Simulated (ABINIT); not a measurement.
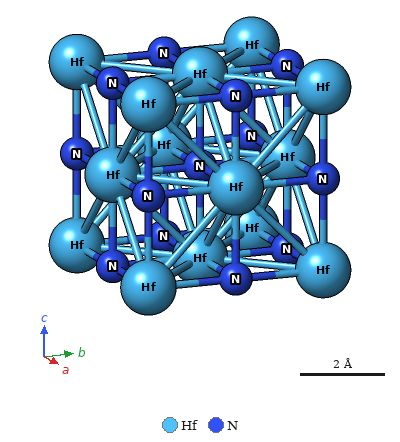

**Figure 1.** The structure as given in the input (ball-and-stick view of the cell 4 times as large as that of the calculation, set on its symmetry axes, seen slightly off an axis). Near neighbours in the crystal (not all of them lie inside the picture): Hf has 12 Hf at 3.19 Å and 6 N at 2.26 Å; N has 6 Hf at 2.26 Å.

## Run report: HfN, single-point calculation

- system: HfN (Fm-3m, 2 atoms in the cell)
- method: Kohn-Sham DFT of a periodic cell, PBE, JTH PAW PBE v2.0, no spin polarisation (ABINIT 10.8.3)

The structure derives from an entry of the Crystallography Open Database.

## The input
```
pp_dirpath "./"
pseudos "Hf.GGA_PBE-JTH.xml, N.GGA_PBE-JTH.xml"

acell 6.0291065658 6.0291065658 6.0291065658
rprim
     0.0000000000     0.7071067812     0.7071067812
     0.7071067812     0.0000000000     0.7071067812
     0.7071067812     0.7071067812     0.0000000000
ntypat 2
znucl 72 7
natom 2
typat 1 2
xred
     0.0000000000     0.0000000000     0.0000000000
     0.5000000000     0.5000000000     0.5000000000

ecut 680.284656 eV
pawecutdg 47.0

kptopt 1
ngkpt 13 13 13
nshiftk 1
shiftk 0.0 0.0 0.0

ixc 11

nband 13
occopt 3
tsmear 0.00183747

nstep 100
tolvrs 1.0e-9

iomode 3
prtwf 0
prteig 0
prtebands 0
enunit 2
prtden 1
prtvha 1
prtvclmb 1
prtpot 1
```

Run as:
```bash
abinit run.abi > log 2>&1
```

## What the program printed
```
.Version 10.8.3 of ABINIT
 Symmetries : space group Fm -3 m (#225); Bravais cF (face-center cubic)
================================================================================
 Values of the parameters that define the memory need of the present run
     intxc =       0    ionmov =       0      iscf =      17    lmnmax =      18
     lnmax =       6     mgfft =      30  mpssoang =       3    mqgrid =    3001
     natom =       2  nloc_mem =       2    nspden =       1   nspinor =       1
    nsppol =       1      nsym =      48    n1xccc =       1    ntypat =       2
    occopt =       3   xclevel =       2
       mpw =         938          nfft =       27000          nkpt =          84
 PAW method is used; the additional fine FFT grid is defined by:
   mgfftf=        40    nfftf =     64000
================================================================================
================================================================================

--------------------------------------------------------------------------------
------------- Echo of variables that govern the present computation ------------
--------------------------------------------------------------------------------
 -outvars: echo values of preprocessed input variables --------
            acell      6.0291065658E+00  6.0291065658E+00  6.0291065658E+00 Bohr
              amu      1.78490000E+02  1.40067400E+01
             ecut      2.50000000E+01 Hartree
           enunit           2
                       outvar_i_n : Printing only first  50 k-points.
              ixc          11
                       outvar_i_n : Printing only first  50 k-points.
         kptrlatt       13    0    0      0   13    0      0    0   13
          kptrlen      7.83783854E+01
            natom           2
            nband          13
            ngfft          30      30      30
          ngfftdg          40      40      40
             nkpt          84
            nstep         100
             nsym          48
           ntypat           2
                       prtocc : prtvol=0, do not print more k-points.
           occopt           3
        pawecutdg      4.70000000E+01 Hartree
         pawxcdev           0
        prtebands           0
           prteig           0
           prtpot           1
         prtvclmb           1
           prtvha           1
            prtwf           0
            rprim      0.0000000000E+00  7.0710678120E-01  7.0710678120E-01
                       7.0710678120E-01  0.0000000000E+00  7.0710678120E-01
                       7.0710678120E-01  7.0710678120E-01  0.0000000000E+00
          spgroup         225
           tolvrs      1.00000000E-09
           tsmear      1.83747000E-03 Hartree
            typat      1  2
           useylm           1
                       outvars : Printing only first  50 k-points.
           xangst      0.0000000000E+00  0.0000000000E+00  0.0000000000E+00
                       2.2559999985E+00  2.2559999985E+00  2.2559999985E+00
            xcart      0.0000000000E+00  0.0000000000E+00  0.0000000000E+00
                       4.2632221373E+00  4.2632221373E+00  4.2632221373E+00
             xred      0.0000000000E+00  0.0000000000E+00  0.0000000000E+00
                       5.0000000000E-01  5.0000000000E-01  5.0000000000E-01
            znucl       72.00000    7.00000

================================================================================

 chkinp: Checking input parameters for consistency.

================================================================================
== DATASET  1 ==================================================================

--- !DatasetInfo
iteration_state: {dtset: 1, }
dimensions: {natom: 2, nkpt: 84, mband: 13, nsppol: 1, nspinor: 1, nspden: 1, mpw: 938, }
cutoff_energies: {ecut:  25.0, pawecutdg:  47.0, }
electrons: {nelect:   1.70000000E+01, charge:   0.00000000E+00, occopt:   3.00000000E+00, tsmear:   1.83747000E-03, }
meta: {optdriver: 0, ionmov: 0, optcell: 0, iscf: 17, paral_kgb: 0, }
...

 Exchange-correlation functional for the present dataset will be:
  GGA: Perdew-Burke-Ernzerhof functional - ixc=11
  J.P.Perdew, K.Burke, M.Ernzerhof, PRL 77, 3865 (1996)

 Real(R)+Recip(G) space primitive vectors, cartesian coordinates (Bohr,Bohr^-1):
 R(1)=  0.0000000  4.2632221  4.2632221  G(1)= -0.1172822  0.1172822  0.1172822
 R(2)=  4.2632221  0.0000000  4.2632221  G(2)=  0.1172822 -0.1172822  0.1172822
 R(3)=  4.2632221  4.2632221  0.0000000  G(3)=  0.1172822  0.1172822 -0.1172822
 Unit cell volume ucvol=  1.5496866E+02 bohr^3
 Angles (23,13,12)=  6.00000000E+01  6.00000000E+01  6.00000000E+01 degrees

 Coarse grid specifications (used for wave-functions):

 getcut: wavevector=  0.0000  0.0000  0.0000  ngfft=  30  30  30
         ecut(hartree)=     25.000   => boxcut(ratio)=   2.21317

 getcut : COMMENT -
  Note that boxcut > 2.2 ; recall that boxcut=Gcut(box)/Gcut(sphere) = 2
  is sufficient for exact treatment of convolution.
  Such a large boxcut is a waste : you could raise ecut
  e.g. ecut=   30.613316 Hartrees makes boxcut=2

 Fine grid specifications (used for densities):

 getcut: wavevector=  0.0000  0.0000  0.0000  ngfft=  40  40  40
         ecut(hartree)=     47.000   => boxcut(ratio)=   2.14977

--- Pseudopotential description ------------------------------------------------
- pspini: atom type   1  psp file is ./Hf.GGA_PBE-JTH.xml
 Pseudopotential format is: paw10
 basis_size (lnmax)=  6 (lmn_size= 18), orbitals=   0   0   1   1   2   2
 Spheres core radius: rc_sph= 2.41119446
 Shapefunction is SIN type: shapef(r)=[sin(pi*r/rshp)/(pi*r/rshp)]**2
 Radius for shape functions =  2.41119446
 Compensation charge density is not taken into account in XC energy/potential

- pspini: atom type   2  psp file is ./N.GGA_PBE-JTH.xml
 Pseudopotential format is: paw10
 basis_size (lnmax)=  4 (lmn_size=  8), orbitals=   0   0   1   1
 Spheres core radius: rc_sph= 1.20497474
 Shapefunction is SIN type: shapef(r)=[sin(pi*r/rshp)/(pi*r/rshp)]**2
 Radius for shape functions =  1.00243812
 Compensation charge density is not taken into account in XC energy/potential

   1.63067352E+03                                ecore*ucvol(ha*bohr**3)
--------------------------------------------------------------------------------

================================================================================

--- !BeginCycle
iteration_state: {dtset: 1, }
solver: {iscf: 17, nstep: 100, nline: 4, wfoptalg: 10, }
tolerances: {tolvrs: 1.00E-09, }
...

     iter   Etot(hartree)      deltaE(h)  residm     nres2
 ETOT  1  -58.637183722887    -5.864E+01 4.760E+00 3.165E+00
 ETOT  2  -60.232282732340    -1.595E+00 1.227E-01 2.181E+01
 ETOT  3  -60.218141497894     1.414E-02 7.089E-02 1.410E+01
 ETOT  4  -60.190292331898     2.785E-02 2.541E-02 1.600E+00
 ETOT  5  -60.192303188438    -2.011E-03 1.025E-02 5.141E-01
 ETOT  6  -60.192102699724     2.005E-04 2.894E-03 2.900E-01
 ETOT  7  -60.191429792020     6.729E-04 1.724E-03 1.055E-02
 ETOT  8  -60.191470721149    -4.093E-05 1.103E-03 4.651E-03
 ETOT  9  -60.191468318199     2.403E-06 9.386E-04 2.217E-03
 ETOT 10  -60.191466352842     1.965E-06 5.844E-04 1.278E-03
 ETOT 11  -60.191465607597     7.452E-07 6.145E-04 5.323E-04
 ETOT 12  -60.191465137353     4.702E-07 3.855E-04 3.014E-05
 ETOT 13  -60.191465215654    -7.830E-08 3.776E-04 9.741E-05
 ETOT 14  -60.191465139988     7.567E-08 2.469E-04 1.692E-05
 ETOT 15  -60.191465153066    -1.308E-08 2.159E-04 2.942E-05
 ETOT 16  -60.191465129307     2.376E-08 1.501E-04 1.470E-06
 ETOT 17  -60.191465128854     4.535E-10 1.177E-04 8.902E-07
 ETOT 18  -60.191465128285     5.687E-10 8.708E-05 2.511E-07
 ETOT 19  -60.191465128060     2.244E-10 7.671E-05 4.684E-09
 ETOT 20  -60.191465128063    -2.814E-12 4.924E-05 6.145E-09
 ETOT 21  -60.191465128060     3.624E-12 6.333E-05 5.372E-10

 At SCF step   21       nres2   =  5.37E-10 < tolvrs=  1.00E-09 =>converged.

 Cartesian components of stress tensor (hartree/bohr^3)
  sigma(1 1)= -1.54923845E-04  sigma(3 2)=  0.00000000E+00
  sigma(2 2)= -1.54923845E-04  sigma(3 1)=  0.00000000E+00
  sigma(3 3)= -1.54923845E-04  sigma(2 1)=  0.00000000E+00

--- !ResultsGS
iteration_state: {dtset: 1, }
comment   : Summary of ground state results
lattice_vectors:
- [  0.0000000,   4.2632221,   4.2632221, ]
- [  4.2632221,   0.0000000,   4.2632221, ]
- [  4.2632221,   4.2632221,   0.0000000, ]
lattice_lengths: [   6.02911,    6.02911,    6.02911, ]
lattice_angles: [ 60.000,  60.000,  60.000, ] # degrees, (23, 13, 12)
lattice_volume:   1.5496866E+02
convergence: {deltae:  3.624E-12, res2:  5.372E-10, residm:  6.333E-05, diffor: null, }
etotal    :  -6.01914651E+01
entropy   :   0.00000000E+00
fermie    :   9.26397402E-02
cartesian_stress_tensor: # hartree/bohr^3
- [ -1.54923845E-04,   0.00000000E+00,   0.00000000E+00, ]
- [  0.00000000E+00,  -1.54923845E-04,   0.00000000E+00, ]
- [  0.00000000E+00,   0.00000000E+00,  -1.54923845E-04, ]
pressure_GPa:   4.5580E+00
xred      :
- [  0.0000E+00,   0.0000E+00,   0.0000E+00, Hf]
- [  5.0000E-01,   5.0000E-01,   5.0000E-01,  N]
cartesian_forces: # hartree/bohr
- [ -0.00000000E+00,  -0.00000000E+00,  -0.00000000E+00, ]
- [ -0.00000000E+00,  -0.00000000E+00,  -0.00000000E+00, ]
force_length_stats: {min:   0.00000000E+00, max:   0.00000000E+00, mean:   0.00000000E+00, }
...

 Integrated electronic density in atomic spheres:
 ------------------------------------------------
 Atom  Sphere_radius  Integrated_density
    1        2.41119          9.68317945
    2        1.20497          2.57720387

================================================================================

 ----iterations are completed or convergence reached----

 Mean square residual over all n,k,spin=   11.314E-08; max=  63.334E-06
 reduced coordinates (array xred) for    2 atoms
       0.000000000000      0.000000000000      0.000000000000
       0.500000000000      0.500000000000      0.500000000000
 rms dE/dt=  0.0000E+00; max dE/dt=  0.0000E+00; dE/dt below (all hartree)
    1       0.000000000000      0.000000000000      0.000000000000
    2       0.000000000000      0.000000000000      0.000000000000

 cartesian coordinates (angstrom) at end:
    1      0.00000000000000     0.00000000000000     0.00000000000000
    2      2.25599999852183     2.25599999852183     2.25599999852183

 cartesian forces (hartree/bohr) at end:
    1     -0.00000000000000    -0.00000000000000    -0.00000000000000
    2     -0.00000000000000    -0.00000000000000    -0.00000000000000
 frms,max,avg= 0.0000000E+00 0.0000000E+00   0.000E+00  0.000E+00  0.000E+00 h/b

 cartesian forces (eV/Angstrom) at end:
    1     -0.00000000000000    -0.00000000000000    -0.00000000000000
    2     -0.00000000000000    -0.00000000000000    -0.00000000000000
 frms,max,avg= 0.0000000E+00 0.0000000E+00   0.000E+00  0.000E+00  0.000E+00 e/A
 length scales=  6.029106565800  6.029106565800  6.029106565800 bohr
              =  3.190465794563  3.190465794563  3.190465794563 angstroms
 Fermi (or HOMO) energy (hartree) =   0.09264   Average Vxc (hartree)=  -0.47339
 Eigenvalues (hartree) for nkpt=  84  k points:
 kpt#   1, nband= 13, wtk=  0.00046, kpt=  0.0000  0.0000  0.0000 (reduced coord)
  -2.21487   -1.05296   -1.05296   -1.05296   -0.55378   -0.02099   -0.02099   -0.02099
   0.07764    0.07764    0.07764    0.15756    0.16335
      occupation numbers for kpt#   1
   2.00000    2.00000    2.00000    2.00000    2.00000    2.00000    2.00000    2.00000
   1.99943    1.99943    1.99943    0.00000    0.00000
 prteigrs : prtvol=0 or 1, do not print more k-points.

 Fermi (or HOMO) energy (eV) =   2.52086   Average Vxc (eV)= -12.88168
 Eigenvalues (   eV  ) for nkpt=  84  k points:
 kpt#   1, nband= 13, wtk=  0.00046, kpt=  0.0000  0.0000  0.0000 (reduced coord)
 -60.26959  -28.65252  -28.65252  -28.65252  -15.06899   -0.57122   -0.57122   -0.57122
   2.11276    2.11276    2.11276    4.28745    4.44500
 prteigrs : prtvol=0 or 1, do not print more k-points.

--- !EnergyTerms
iteration_state     : {dtset: 1, }
comment             : Components of total free energy in Hartree
kinetic             :  1.13992293287645E+01
hartree             :  6.06134210804564E+00
xc                  : -1.18201259314546E+01
Ewald energy        : -5.31059376893099E+01
psp_core            :  1.05226017873103E+01
local_psp           : -4.40176951841467E+00
PAW spherical_terms : -1.88466195849888E+01
internal            : -6.01912795000474E+01
'-kT*entropy'       : -1.89835133401250E-04
total_energy        : -6.01914693351808E+01
total_energy_eV     : -1.63789332079273E+03
...

--- !EnergyTermsDC
iteration_state     : {dtset: 1, }
comment             : '"Double-counting" decomposition of free energy'
band_energy         : -1.24990163019026E+01
Ewald energy        : -5.31059376893099E+01
psp_core            :  1.05226017873103E+01
xc_dc               : -1.06496325120807E+01
PAW spherical_terms :  5.54070942305662E+00
internal            : -6.01912752929262E+01
'-kT*entropy'       : -1.89835133401250E-04
total_energy_dc     : -6.01914651280596E+01
total_energy_dc_eV  : -1.63789320631113E+03
...

--- !EnergyTermsWithPAWCore
iteration_state     : {dtset: 1, }
comment             : 'Components of total free energy, including PAW core contributions'
Total energy        : -1.51333731551509E+04
Total energy DC     : -1.51333731509438E+04
Total energy (eV)   : -4.11800062129372E+05
Total energy DC (eV): -4.11800062014890E+05
...

 Cartesian components of stress tensor (hartree/bohr^3)
  sigma(1 1)= -1.54923845E-04  sigma(3 2)=  0.00000000E+00
  sigma(2 2)= -1.54923845E-04  sigma(3 1)=  0.00000000E+00
  sigma(3 3)= -1.54923845E-04  sigma(2 1)=  0.00000000E+00

-Cartesian components of stress tensor (GPa)         [Pressure=  4.5580E+00 GPa]
- sigma(1 1)= -4.55801688E+00  sigma(3 2)=  0.00000000E+00
- sigma(2 2)= -4.55801688E+00  sigma(3 1)=  0.00000000E+00
- sigma(3 3)= -4.55801688E+00  sigma(2 1)=  0.00000000E+00

== END DATASET(S) ==============================================================
================================================================================

 -outvars: echo values of variables after computation  --------
            acell      6.0291065658E+00  6.0291065658E+00  6.0291065658E+00 Bohr
           etotal     -6.0191465128E+01
            fcart     -0.0000000000E+00 -0.0000000000E+00 -0.0000000000E+00
                      -0.0000000000E+00 -0.0000000000E+00 -0.0000000000E+00
            rprim      0.0000000000E+00  7.0710678120E-01  7.0710678120E-01
                       7.0710678120E-01  0.0000000000E+00  7.0710678120E-01
                       7.0710678120E-01  7.0710678120E-01  0.0000000000E+00
           strten     -1.5492384493E-04 -1.5492384493E-04 -1.5492384493E-04
                       0.0000000000E+00  0.0000000000E+00  0.0000000000E+00
           xangst      0.0000000000E+00  0.0000000000E+00  0.0000000000E+00
                       2.2559999985E+00  2.2559999985E+00  2.2559999985E+00
             xred      0.0000000000E+00  0.0000000000E+00  0.0000000000E+00
                       5.0000000000E-01  5.0000000000E-01  5.0000000000E-01
 Calculation completed.
```

## Summary

```tsv
quantity	value
outcome	converged
space group (tolerance 0.01 Å)	Fm-3m (225)
electrons treated	17
free energy	−1637.8932 eV
Fermi energy	2.521 eV
gap on the k-point mesh	none (metallic)
pressure	4.56 GPa
largest force (length of the vector)	under 0.001 eV/Å
hardware	1 thread of Arm Neoverse V1, 24 GiB of memory available, shared host
wall time	64 s
peak memory	0.15 GiB
```

Spin–orbit coupling is left out, which matters for Hf. The cell holds an odd number of electrons but the run has no spin polarisation.
